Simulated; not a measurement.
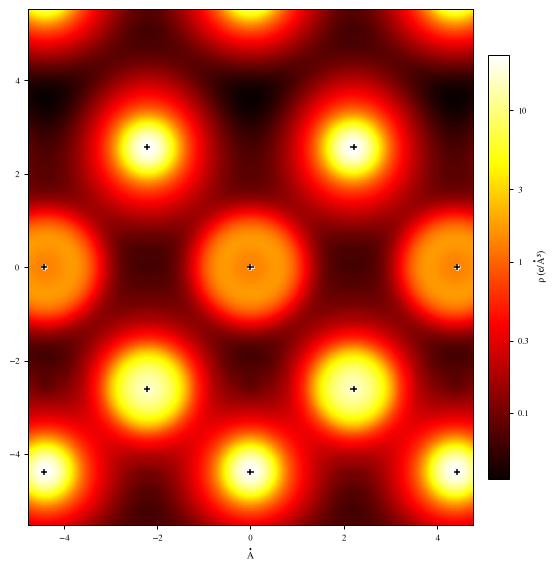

The valence charge density (pseudo) on a plane through atoms (crosses mark nuclei in the plane).

The calculation used DFT PBEsol, scalar-relativistic, plane waves, PAW.

Candidates:
A. LuNi2B2C, a = 3.43 Å, b = 3.43 Å, c = 10.49 Å, α = 90.00°, β = 90.00°, γ = 90.00°. Space group I4/mmm; a cell that goes back to a database of computed crystals (as listed there, or changed since), not necessarily the ambient phase; computed without spin polarisation.
B. LaSb2Au, a = 4.42 Å, b = 4.42 Å, c = 10.36 Å, α = 90.00°, β = 90.00°, γ = 90.00°. Space group P4/nmm.

Question: Which system is this?

Answer: Candidate B: LaSb2Au on the (100) plane of the conventional cell, which holds La, Sb and Au. Sb–Au (2.84 Å): ρ at the midpoint is about 0.33 e/Å³. La–Au (3.42 Å): the density is about 0.13 e/Å³ at the midpoint.

Cost: of two timed runs behind this (PBEsol cell relaxation; inputs of 6 to 8 atoms), the shorter took 2.4 min of wall time and the longer 4.4 min, on 2 to 4 threads of AMD EPYC (Zen 3) or Intel Xeon at 2.5 GHz (Skylake/Cascade Lake). The hosts were shared, and the program was a development build.
